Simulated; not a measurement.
**Run report: LiPd, geometry relaxation**

System: LiPd (P-6m2, 2 atoms in the cell).
Method: DFT PBE, scalar-relativistic, plane waves, PAW, no spin polarisation.

The structure derives from an entry of the Crystallography Open Database. It belongs to a series of runs on one base structure; here: structure reported for this formula (P-6m2, No. 187). Figures and captions count atoms from 1; the log counts them from 0 in places.

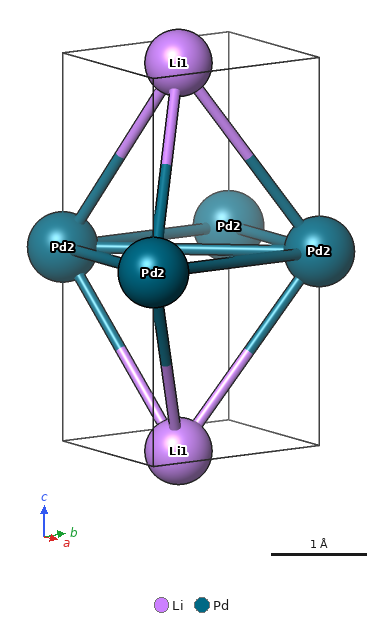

The structure as given in the input (ball-and-stick view of the cell of the calculation, seen slightly off an axis; atoms are numbered from 1 in the order of the input). Near neighbours in the crystal (not all of them lie inside the picture): Li has 6 Li at 2.77 Å and 6 Pd at 2.62 Å; Pd has 6 Li at 2.62 Å and 6 Pd at 2.77 Å.

**Summary**

```json
{"quantity": "outcome", "value": "converged"}
{"quantity": "space group (tolerance 0.01 Å)", "value": "P-6m2 (187)"}
{"quantity": "electrons treated", "value": "21"}
{"quantity": "free energy", "value": "−7178.4184 eV"}
{"quantity": "Fermi energy", "value": "11.424 eV"}
{"quantity": "gap on the k-point mesh", "value": "none (metallic)"}
{"quantity": "pressure", "value": "0.00 GPa"}
{"quantity": "final volume", "value": "28.22 Å³"}
{"quantity": "largest force (length of the vector) at the end", "value": "under 0.001 eV/Å"}
{"quantity": "final cell", "value": "a = 2.798 Å, b = 2.798 Å, c = 4.163 Å, α = 90.00°, β = 90.00°, γ = 120.00°"}
{"quantity": "hardware", "value": "1 thread of Intel Xeon (Sapphire Rapids), 192 GiB of memory available, shared host"}
{"quantity": "wall time", "value": "70 s"}
{"quantity": "peak memory", "value": "0.56 GiB"}
```

**The input**
```yaml
crystal:
  lattice:
    - [2.7669990074, 0.0, 0.0]
    - [-1.3834995037, 2.3962914327, 0.0]
    - [0.0, 0.0, 4.149]
  atoms:
    - { symbol: Li, position: [0.6666666667, 0.3333333333, 0.0] }
    - { symbol: Pd, position: [0.0, 0.0, 0.5] }
basis:
  ecutwfc: 420
kpoints:
  mp_grid: { grid: [24, 24, 14] }
hamiltonian:
  xc: pbe
scf:
  occupations: { method: gaussian, width: 0.1 }
output:
  forces: true
  stress: true
  eigenvalues: true
relax:
  adjacent_minimum: "off"
  f_tol: 0.01
  max_steps: 80
  cell: { stress_tol: 0.05 }
```

Run as:
```bash
dft run input.yaml --threads 1 --pin off --max-ram 2560MiB --backend cpu --events-out ev --progress --plain --runs-dir out
```

**What the program printed**
```
Engine: dft, x86_64-unknown-linux-gnu
Pseudopotentials: kind: paw
Pseudopotential: Li, paw, valence charge 3, recommended cutoff 420 eV (normal), Li.paw
Pseudopotential: Pd, paw, valence charge 18, recommended cutoff 420 eV (normal), Pd.paw
Functional definition: PBE
  parameter kappa = 0.804
  parameter beta = 0.06672455060314922
  exchange = pbe_x(kappa = kappa, mu = beta*pi^2/3)
  correlation = pbe_c(beta = beta)
Crystal: 2 atoms, lattice volume = 27.510 Å³
Basis set: ecut = 420 eV, 565 PW (Γ), exchange–correlation on 40×40×60 points (8 copies of the dense FFT grid, shifted against one another)
Bands: 15, of which v1, the nominal top of the filled ones, is band 11 counted from 1 (10 counted from 0)
Symmetry: 12 space group operations
Space group: P-6m2 (ITA 187), of the structure as read, at distance tolerance 3.0e-5 Å
k-points: 488 of 8064 (time reversal used)
Non-local potential: Li, projectors of the file, l = 0: 3, l = 1: 2, l = 2: 1
Non-local potential: Pd, projectors of the file, l = 0: 2, l = 1: 2, l = 2: 2, l = 3: 1
PAW form: soft (Blöchl's): semilocal exchange-correlation on the pseudo side does not see the compensation charge
PAW one-centre angular grid: Li, 110 points (default); XC on 64 Gauss nodes
PAW one-centre angular grid: Pd, 590 points (default); XC on 64 Gauss nodes
Initial density: superposition of atomic densities (neutral atoms: chi_scale 0, normalization atom), corrected by the library's trained network
Initial wavefunctions: pseudopotential atomic-orbital guess
Functional: x = pbe(κ = 0.804, μ = 0.2195149727645171), c = pbe(β = 0.06672455060314922)
SCF iter   1: F=—  HF=-7178.412656 eV  |F-HF|=—  |Δ(HF+E_count)|=         —  Δρ=2.80e-3  dr2=1.89e-3  ethr=1.77e-3  ⟨swp⟩=5.1  Hψ=38654  notcnv=0
preconditioner: auto → none  [metal: Δε(μ)=0.033 eV  Ē_g=10.314 eV  σ=0.100 eV  W_gap=0.18  n_scr=2 (ndim 8)  ℏωp=23.5 eV  f_vac=0.000  D(μ)=0.62/eV (n_scr^D=2)  sad-step TF]
SCF iter   2: F=—  HF=-7178.412694 eV  |F-HF|=—  |Δ(HF+E_count)|=   3.82e-5  Δρ=1.59e-3  dr2=8.27e-4  ethr=9.02e-6  ⟨swp⟩=1.1  Hψ=11382  notcnv=0
SCF iter   3: F=—  HF=-7178.412658 eV  |F-HF|=—  |Δ(HF+E_count)|=   3.60e-5  Δρ=4.04e-4  dr2=5.90e-5  ethr=3.94e-6  ⟨swp⟩=1.0  Hψ=7105  notcnv=0
SCF iter   4: F=—  HF=-7178.412667 eV  |F-HF|=—  |Δ(HF+E_count)|=   8.68e-6  Δρ=1.00e-4  dr2=8.72e-7  ethr=2.81e-7  ⟨swp⟩=2.3  Hψ=9561  notcnv=0
iter 5 did not close the SCF: its close was put off for the readings that it lacked (scf_convergence_deferred on its scf_iter line)
SCF iter   5: F=-7178.412667 eV  HF=-7178.412667 eV  |F-HF|=4.63e-8  |Δ(HF+E_count)|=   4.44e-7  Δρ=1.97e-5  dr2=5.97e-8  ethr=4.15e-9  ⟨swp⟩=2.0  Hψ=12223  notcnv=0
SCF iter   6: F=-7178.412667 eV  HF=-7178.412667 eV  |F-HF|=1.83e-10  |Δ(HF+E_count)|=   1.41e-8  Δρ=2.74e-6  dr2=7.28e-10  ethr=2.84e-10  ⟨swp⟩=3.2  Hψ=26759  notcnv=0
SCF 1 converged in 6 iterations: F = -7178.412667 eV  dr2 = 7.28e-10
  greatest PAW one-centre occupation: 1.000 electrons in one spin orbital (limit 2), on the Li atom at site 0 (counted from 0), in its partial waves of l = 0
relax step   1: F+E_penalty+E_count = -7178.41266736 eV  Δ(F+E_penalty+E_count) = +0.000e0 eV  max|allowed force component| = 1.388e-17 eV/Å  Δτ_max = 0.0000 Å  P = +2.354 GPa  Ω = 27.510 Å³  (6 SCF iters, dr2 threshold 1.00e-7 eV, accepted)
Crystal: 2 atoms, lattice volume = 28.398 Å³
Basis set: ecut = 420 eV, 577 PW (Γ), exchange–correlation on 40×40×60 points (8 copies of the dense FFT grid, shifted against one another)
Initial density: handed on by an earlier stage of this run
Initial wavefunctions: those handed on with the density
iter 1 solved again at ethr=1.05e-4 eV; its pass at ethr=3.10e-3 eV (dr2=2.21e-2 eV) is discarded
SCF iter   1: F=—  HF=-7178.422374 eV  |F-HF|=—  |Δ(HF+E_count)|=         —  Δρ=6.87e-3  dr2=2.43e-2  ethr=1.05e-4  ⟨swp⟩=1.0  Hψ=45539  notcnv=0
preconditioner: auto → none  [metal: Δε(μ)=0.035 eV  Ē_g=10.114 eV  σ=0.100 eV  W_gap=0.19  n_scr=8 (ndim 8)  ℏωp=23.1 eV  f_vac=0.000  D(μ)=0.51/eV (n_scr^D=2)]
SCF iter   2: F=—  HF=-7178.418299 eV  |F-HF|=—  |Δ(HF+E_count)|=   4.08e-3  Δρ=2.27e-3  dr2=2.88e-3  ethr=1.05e-4  ⟨swp⟩=1.0  Hψ=7320  notcnv=0
SCF iter   3: F=—  HF=-7178.417725 eV  |F-HF|=—  |Δ(HF+E_count)|=   5.74e-4  Δρ=5.05e-4  dr2=1.04e-4  ethr=1.37e-5  ⟨swp⟩=1.1  Hψ=7363  notcnv=0
SCF iter   4: F=—  HF=-7178.417736 eV  |F-HF|=—  |Δ(HF+E_count)|=   1.15e-5  Δρ=9.70e-5  dr2=1.26e-6  ethr=4.95e-7  ⟨swp⟩=2.2  Hψ=9640  notcnv=0
iter 5 did not close the SCF: its close was put off for the readings that it lacked (scf_convergence_deferred on its scf_iter line)
SCF iter   5: F=-7178.417737 eV  HF=-7178.417737 eV  |F-HF|=1.07e-9  |Δ(HF+E_count)|=   5.56e-7  Δρ=2.03e-5  dr2=7.25e-8  ethr=6.02e-9  ⟨swp⟩=2.6  Hψ=12629  notcnv=0
SCF iter   6: F=-7178.417737 eV  HF=-7178.417737 eV  |F-HF|=7.28e-12  |Δ(HF+E_count)|=   2.91e-8  Δρ=1.91e-6  dr2=6.40e-10  ethr=3.45e-10  ⟨swp⟩=2.2  Hψ=23179  notcnv=0
SCF 2 converged in 6 iterations: F = -7178.417737 eV  dr2 = 6.40e-10
relax step   2: F+E_penalty+E_count = -7178.41773699 eV  Δ(F+E_penalty+E_count) = -5.070e-3 eV  max|allowed force component| = 1.388e-17 eV/Å  Δτ_max = 0.0000 Å  P = -0.568 GPa  Ω = 28.398 Å³  energy of the carried Pulay correction = -1.932e-4 eV  (6 SCF iters, dr2 threshold 2.00e-7 eV, accepted)
Crystal: 2 atoms, lattice volume = 28.224 Å³
iter 1 solved again at ethr=5.01e-6 eV; its pass at ethr=3.10e-3 eV (dr2=1.05e-3 eV) is discarded
SCF iter   1: F=—  HF=-7178.418434 eV  |F-HF|=—  |Δ(HF+E_count)|=         —  Δρ=1.42e-3  dr2=9.84e-4  ethr=5.01e-6  ⟨swp⟩=2.8  Hψ=44433  notcnv=0
preconditioner: auto → none  [metal: Δε(μ)=0.028 eV  Ē_g=10.069 eV  σ=0.100 eV  W_gap=0.16  n_scr=8 (ndim 8)  ℏωp=23.2 eV  f_vac=0.000  D(μ)=0.64/eV (n_scr^D=2)]
SCF iter   2: F=—  HF=-7178.418278 eV  |F-HF|=—  |Δ(HF+E_count)|=   1.56e-4  Δρ=4.54e-4  dr2=1.07e-4  ethr=4.69e-6  ⟨swp⟩=1.0  Hψ=7320  notcnv=0
SCF iter   3: F=—  HF=-7178.418276 eV  |F-HF|=—  |Δ(HF+E_count)|=   2.69e-6  Δρ=1.53e-4  dr2=9.36e-6  ethr=5.11e-7  ⟨swp⟩=1.0  Hψ=7329  notcnv=0
iter 4 did not close the SCF: its close was put off for the readings that it lacked (scf_convergence_deferred on its scf_iter line)
SCF iter   4: F=-7178.418274 eV  HF=-7178.418274 eV  |F-HF|=5.59e-9  |Δ(HF+E_count)|=   1.45e-6  Δρ=2.45e-5  dr2=8.84e-8  ethr=4.46e-8  ⟨swp⟩=2.4  Hψ=10402  notcnv=0
iter 5 did not close the SCF: its close was put off for the readings that it lacked (scf_convergence_deferred on its scf_iter line)
SCF iter   5: F=-7178.418274 eV  HF=-7178.418274 eV  |F-HF|=2.08e-9  |Δ(HF+E_count)|=   6.75e-9  Δρ=5.28e-6  dr2=2.81e-9  ethr=4.21e-10  ⟨swp⟩=2.3  Hψ=12433  notcnv=0
SCF iter   6: F=-7178.418274 eV  HF=-7178.418274 eV  |F-HF|=8.73e-11  |Δ(HF+E_count)|=   2.47e-9  Δρ=6.06e-7  dr2=1.14e-10  ethr=1.34e-11  ⟨swp⟩=1.1  Hψ=19176  notcnv=0
SCF 3 converged in 6 iterations: F = -7178.418274 eV  dr2 = 1.14e-10
relax step   3: F+E_penalty+E_count = -7178.41827424 eV  Δ(F+E_penalty+E_count) = -5.372e-4 eV  max|allowed force component| = 2.776e-17 eV/Å  Δτ_max = 0.0000 Å  P = -0.023 GPa  Ω = 28.224 Å³  energy of the carried Pulay correction = -1.554e-4 eV  (6 SCF iters, dr2 threshold 2.00e-7 eV, accepted)
Crystal: 2 atoms, lattice volume = 28.218 Å³
iter 1 solved again at ethr=2.01e-8 eV; its pass at ethr=3.10e-3 eV (dr2=4.21e-6 eV) is discarded
SCF iter   1: F=—  HF=-7178.418262 eV  |F-HF|=—  |Δ(HF+E_count)|=         —  Δρ=8.25e-5  dr2=2.57e-6  ethr=2.01e-8  ⟨swp⟩=2.0  Hψ=43520  notcnv=0
preconditioner: auto → none  [metal: Δε(μ)=0.021 eV  Ē_g=10.093 eV  σ=0.100 eV  W_gap=0.12  n_scr=8 (ndim 8)  ℏωp=23.2 eV  f_vac=0.000  D(μ)=0.62/eV (n_scr^D=2)]
SCF iter   2: F=—  HF=-7178.418282 eV  |F-HF|=—  |Δ(HF+E_count)|=   1.99e-5  Δρ=2.69e-5  dr2=2.14e-7  ethr=1.22e-8  ⟨swp⟩=1.0  Hψ=7339  notcnv=0
SCF iter   3: F=—  HF=-7178.418282 eV  |F-HF|=—  |Δ(HF+E_count)|=   3.42e-8  Δρ=9.46e-6  dr2=2.82e-8  ethr=1.02e-9  ⟨swp⟩=1.0  Hψ=7337  notcnv=0
iter 4 did not close the SCF: its close was put off for the readings that it lacked (scf_convergence_deferred on its scf_iter line)
SCF iter   4: F=-7178.418282 eV  HF=-7178.418282 eV  |F-HF|=2.73e-11  |Δ(HF+E_count)|=   3.21e-9  Δρ=1.76e-6  dr2=3.44e-10  ethr=1.34e-10  ⟨swp⟩=2.0  Hψ=9756  notcnv=0
iter 5 did not close the SCF: its close was put off for the readings that it lacked (scf_convergence_deferred on its scf_iter line)
SCF iter   5: F=-7178.418282 eV  HF=-7178.418282 eV  |F-HF|=1.82e-12  |Δ(HF+E_count)|=  1.09e-11  Δρ=3.06e-7  dr2=1.33e-11  ethr=1.64e-12  ⟨swp⟩=2.3  Hψ=12378  notcnv=0
SCF iter   6: F=-7178.418282 eV  HF=-7178.418282 eV  |F-HF|=1.82e-12  |Δ(HF+E_count)|=  7.28e-12  Δρ=7.13e-8  dr2=1.60e-12  ethr=1.00e-12  ⟨swp⟩=1.0  Hψ=16592  notcnv=0
SCF 4 converged in 6 iterations: F = -7178.418282 eV  dr2 = 1.60e-12
relax step   4: F+E_penalty+E_count = -7178.41828159 eV  Δ(F+E_penalty+E_count) = -7.352e-6 eV  max|allowed force component| = 1.388e-17 eV/Å  Δτ_max = 0.0000 Å  P = +0.009 GPa  Ω = 28.218 Å³  energy of the carried Pulay correction = -1.536e-4 eV  (6 SCF iters, dr2 threshold 8.41e-9 eV, accepted)
Initial wavefunctions: pseudopotential atomic-orbital guess (no wavefunctions were taken with the density)
iter 1 solved again at ethr=1.36e-8 eV; its pass at ethr=3.10e-3 eV (dr2=2.85e-6 eV) is discarded
SCF iter   1: F=—  HF=-7178.418320 eV  |F-HF|=—  |Δ(HF+E_count)|=         —  Δρ=2.14e-4  dr2=3.47e-7  ethr=1.36e-8  ⟨swp⟩=3.0  Hψ=54737  notcnv=0
preconditioner: auto → none  [metal: Δε(μ)=0.021 eV  Ē_g=10.094 eV  σ=0.100 eV  W_gap=0.12  n_scr=8 (ndim 8)  ℏωp=23.2 eV  f_vac=0.000  D(μ)=0.62/eV (n_scr^D=2)]
SCF iter   2: F=—  HF=-7178.418397 eV  |F-HF|=—  |Δ(HF+E_count)|=   7.68e-5  Δρ=1.06e-4  dr2=7.80e-8  ethr=1.65e-9  ⟨swp⟩=2.1  Hψ=9867  notcnv=0
SCF iter   3: F=—  HF=-7178.418416 eV  |F-HF|=—  |Δ(HF+E_count)|=   1.92e-5  Δρ=7.46e-6  dr2=1.06e-9  ethr=3.72e-10  ⟨swp⟩=2.2  Hψ=9878  notcnv=0
SCF iter   4: F=—  HF=-7178.418417 eV  |F-HF|=—  |Δ(HF+E_count)|=   9.01e-8  Δρ=7.68e-7  dr2=3.40e-11  ethr=5.06e-12  ⟨swp⟩=2.2  Hψ=11202  notcnv=0
iter 5 did not close the SCF: its close was put off for the readings that it lacked (scf_convergence_deferred on its scf_iter line)
SCF iter   5: F=-7178.418417 eV  HF=-7178.418417 eV  |F-HF|=7.28e-12  |Δ(HF+E_count)|=  6.11e-10  Δρ=2.11e-7  dr2=1.46e-11  ethr=1.00e-12  ⟨swp⟩=1.0  Hψ=7320  notcnv=0
SCF iter   6: F=-7178.418417 eV  HF=-7178.418417 eV  |F-HF|=9.09e-13  |Δ(HF+E_count)|=  9.09e-13  Δρ=5.82e-8  dr2=1.12e-12  ethr=1.00e-12  ⟨swp⟩=3.2  Hψ=27007  notcnv=0
SCF 5 converged in 6 iterations: F = -7178.418417 eV  dr2 = 1.12e-12
relax step   5: F+E_penalty+E_count = -7178.41841654 eV  Δ(F+E_penalty+E_count) = -1.350e-4 eV  max|allowed force component| = 2.082e-17 eV/Å  Δτ_max = 0.0000 Å  P = +0.001 GPa  Ω = 28.218 Å³  stress off target by 1.49e-2 GPa  SCF on the basis re-selected at this cell (its energy is not comparable with the rows above)  (6 SCF iters)
```

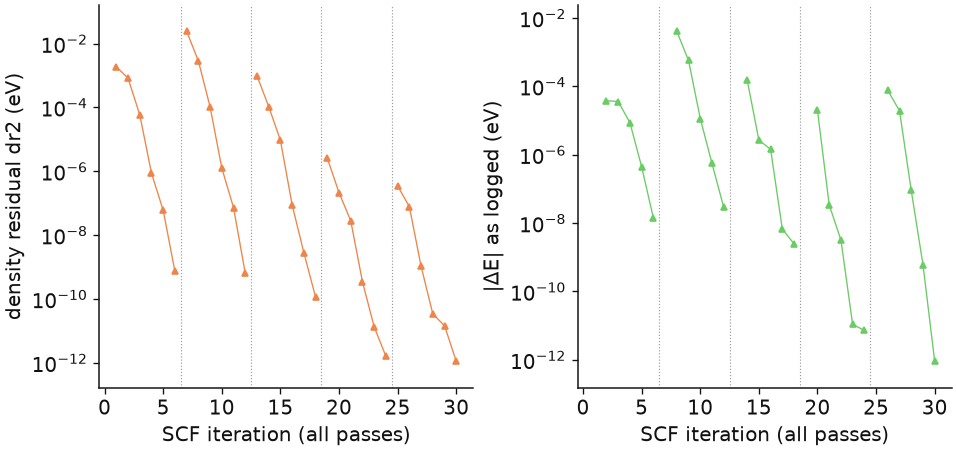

Convergence of the self-consistent field: density residual dr2 and size of the energy change against the SCF iteration. The dotted lines part the SCF passes of the relaxation: geometry steps, rejected trials and re-solves on a re-selected basis. The 5 passes take 6 iterations each, 30 in all.

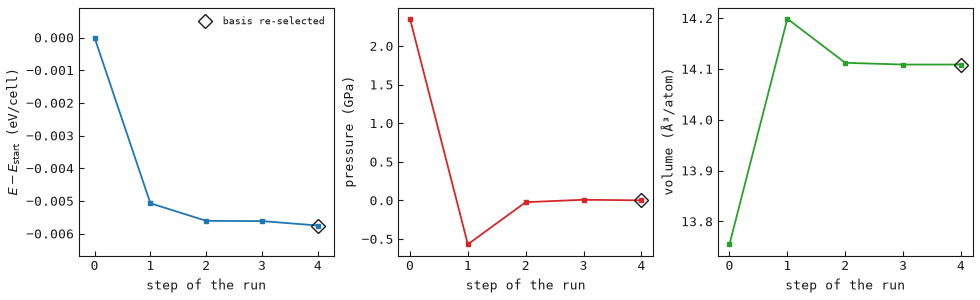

Progress of the relaxation, step by step (the first geometry is step 0 here and step 1 in the log).

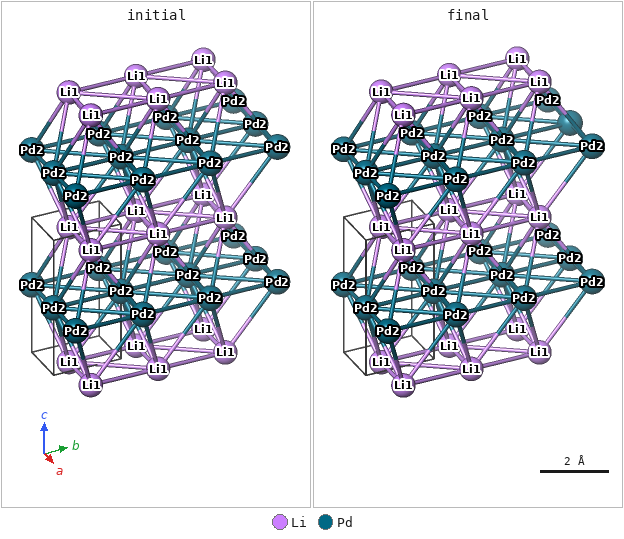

Before (left) and after (right) the relaxation, at one scale (ball-and-stick view of the cell of the calculation, repeated 2 × 3 × 2, seen slightly off an axis). No atom moves by more than 0.005 Å relative to the cell. The volume changes by +2.6 %, with a = b 2.767 → 2.798 Å (+1.1 %), c 4.149 → 4.163 Å (+0.3 %). Among the contacts that change: Li1–Li1 2.767 → 2.798 Å, Pd2–Pd2 2.767 → 2.798 Å, Li1–Pd2 2.618 → 2.635 Å. The space group stays P-6m2 (No. 187). The energy falls by 5.6 meV per cell of the calculation in 3 geometry steps. All forces vanish by symmetry, so only the cell relaxes. The pressure goes from 2.35 to 0.00 GPa. A last SCF at the same geometry on a re-selected plane-wave basis shifts the energy by −0.1 meV per cell of the calculation. (Atoms are counted from 1 in the order of the input.)

```
basis re-selected at this cell: Δ(F+E_penalty+E_count) = -1.350e-4 eV, ΔP = -0.008 GPa vs the last step (what re-selecting the basis moved, of the pressure what is left beyond the Pulay correction that the steps carried, after the strain that the cell walked since its last selection, with what the two solves' SCF thresholds leave and, on support functions, any second-order correction that the steps lacked; it is no measure of the basis error at this ecutwfc). This SCF's stress stands 1.49e-2 GPa from its target on what of the cell is left free (relax.cell.stress_tol is 5.00e-2 GPa) and its largest allowed force component is 2.08e-17 eV/Å (relax.f_tol is 1.00e-2 eV/Å): within both
SCF converged after 6 iterations
Free energy (F): -7178.418417 eV
Harris-Foulkes:  -7178.418417 eV  (|F-HF|=9.09e-13)
Internal energy: -7178.415310 eV  (E = F + TS)
E sigma→0 (E₀):  -7178.416863 eV
Entropy (-TS):   -0.003107 eV (-1.554 meV/atom)
Fermi energy:    11.423915 eV
--- Per-component energies (eV) ---
  E_band       = -344.777655
  E_kinetic    = 537.741487
  E_local      = -2747.060916  (includes V_loc(G=0)·N_el)
  E_nonlocal   = 183.595258
  E_hartree    = 1125.041189
  E_xc         = -179.911671
  E_vxc        = -226.057394  (∫ρ·V_xc dr)
  E_paw        = -3771.681177  (= ΣΔE_a)
  E_vpaw       = -343.078735  (= ΣTr[D̂ρ^β])
  E_aug_tail   = 0.000201  (compensation charges beyond the density's cutoff)
  E_ewald      = -2326.139680
  E_smearing   = -0.003107  (= −TS)
  E_closure    = 0.000000  (closes the sum)
  Σ components = -7178.418417   (vs F -7178.418417, Δ=0.00e0)
--- Forces (eV/Å), atoms counted from 1 ---
  atom   1  Li     0.00000000    -0.00000000    -0.00000000
  atom   2  Pd    -0.00000000     0.00000000     0.00000000
  max |Σ_I F_I| component: 3.24e-17 eV/Å
--- Stress (GPa, compression-positive) ---
       -0.005536      -0.000000      -0.000000
        0.000000      -0.005536       0.000000
       -0.000000       0.000000       0.014860
  P = ⅓ Tr σ = 0.0013 GPa (0.013 kbar)
--- Band table (eV; the first three rows and the last of 488) ---
  k-point 0: bands = ["-72.5519", "-38.2736", "-38.1509", "-38.1509", "-34.1783", "5.6829", "7.6988", "8.9931", "8.9931", "10.3970", "10.3970", "12.7755", "19.0104", "27.5704", "27.5704"]
  k-point 1: bands = ["-72.5519", "-38.2738", "-38.1509", "-38.1509", "-34.1781", "5.7045", "7.7185", "8.9938", "8.9938", "10.3945", "10.3945", "12.6097", "19.2365", "27.5773", "27.5773"]
  k-point 2: bands = ["-72.5519", "-38.2743", "-38.1509", "-38.1509", "-34.1775", "5.7655", "7.7808", "8.9958", "8.9958", "10.3873", "10.3873", "12.1746", "19.8519", "27.5916", "27.5916"]
  k-point 487: bands = ["-72.5191", "-38.3365", "-38.3355", "-38.2359", "-34.1397", "8.2795", "8.6182", "8.6963", "8.9153", "9.8667", "14.4333", "16.9301", "17.4591", "18.4973", "18.7336"]
--- Relaxed structure (4 steps of the walk, 4 accepted, 1 SCFs on fresh bases) ---
  F+E_penalty+E_count = -7178.41841654 eV   max|allowed force component| = 2.082e-17 eV/Å   (the final SCF, on the basis selected at the relaxed cell)
  cell:  # Å, volume = 28.2175 Å³
    - [2.7977283573428484, -2.35373483295475e-34, 0.0]
    - [-1.3988641786714242, 2.4229038303470145, 0.0]
    - [0.0, 0.0, 4.162720381728386]
  atoms:
    - { symbol: Li, position: [0.6666666666666667, 0.33333333333333337, 0.0] }
    - { symbol: Pd, position: [-3.700743415524894e-17, -6.697606136034564e-34, 0.5000000000000001] }
```

**Trajectory as extended XYZ (Å, eV, eV/Å), 5 frames, from step=1 to step=5**
```
2
Lattice="2.7670 0.0000 0.0000 -1.3835 2.3963 0.0000 0.0000 0.0000 4.1490" Properties=species:S:1:pos:R:3:forces:R:3 step=1 energy=-7178.41267 pressure_GPa=2.35
Li    1.3835    0.7988    0.0000    0.0000   0.0000   0.0000
Pd    0.0000    0.0000    2.0745    0.0000   0.0000   0.0000
2
Lattice="2.8079 0.0000 0.0000 -1.4040 2.4318 0.0000 0.0000 0.0000 4.1589" Properties=species:S:1:pos:R:3:forces:R:3 step=2 energy=-7178.41774 pressure_GPa=-0.57
Li    1.4040    0.8106    0.0000    0.0000   0.0000   0.0000
Pd    0.0000    0.0000    2.0794    0.0000   0.0000   0.0000
2
Lattice="2.7986 0.0000 0.0000 -1.3993 2.4237 0.0000 0.0000 0.0000 4.1610" Properties=species:S:1:pos:R:3:forces:R:3 step=3 energy=-7178.41827 pressure_GPa=-0.02
Li    1.3993    0.8079    0.0000    0.0000   0.0000   0.0000
Pd    0.0000    0.0000    2.0805    0.0000   0.0000   0.0000
2
Lattice="2.7977 0.0000 0.0000 -1.3989 2.4229 0.0000 0.0000 0.0000 4.1627" Properties=species:S:1:pos:R:3:forces:R:3 step=4 energy=-7178.41828 pressure_GPa=0.01
Li    1.3989    0.8076    0.0000    0.0000   0.0000   0.0000
Pd    0.0000    0.0000    2.0814    0.0000   0.0000   0.0000
2
Lattice="2.7977 0.0000 0.0000 -1.3989 2.4229 0.0000 0.0000 0.0000 4.1627" Properties=species:S:1:pos:R:3:forces:R:3 step=5 energy=-7178.41842 pressure_GPa=0.00
Li    1.3989    0.8076    0.0000    0.0000   0.0000   0.0000
Pd    0.0000    0.0000    2.0814    0.0000   0.0000   0.0000
```
